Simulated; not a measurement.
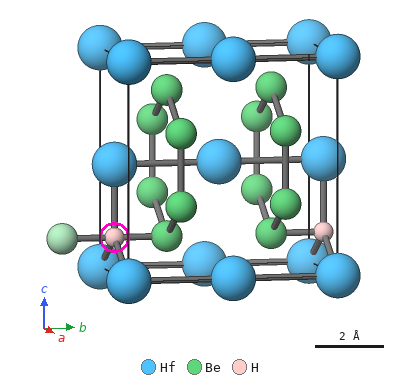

An orthographic ball-and-stick view of the structure, slightly off an axis. One conventional unit cell is framed, with atoms on its boundary repeated. The neighbours of the ringed atom that lie outside the box are added in fainter colours.

Cell constants: a = 3.78 Å, b = 6.36 Å, c = 6.55 Å, α = 90.00°, β = 90.00°, γ = 90.00°.

Bonds shown: Be–Be up to 2.51 Å, Be–H up to 1.75 Å, H–Hf up to 2.78 Å, Hf–Hf up to 3.22 Å (cut-off distances).

### What composition does the cell have?

Hf4Be8H. The cell holds 4 Hf, 8 Be, 1 H, counting shared atoms by their share.

### One atom is circled. What is it, and what surrounds it?

It is the only hydrogen atom in the cell, bonded to three Hf and two Be in a distorted trigonal bipyramidal arrangement (about 2.2 Å to Hf, 1.6 Å to Be).

### What is the Hermann-Mauguin symbol of the space group?

Pmm2 (No. 25).

The cell started as a structure based on an entry of the Materials Project. Earlier steps of the study may have refined or changed the cell and positions. An electronic-structure calculation with the program was run on it.

Timing: the PBE single point behind this (13 atoms in its input) took 31 s (wall time) on 2 threads of Arm Neoverse V2, with a peak memory of 0.68 GiB. The command was `dft run input.yaml --threads 2 --pin off --max-ram 5120MiB --backend cpu --events-out ev --progress --plain --runs-dir out`. The host was shared, so the time is rough. The program was a development build.
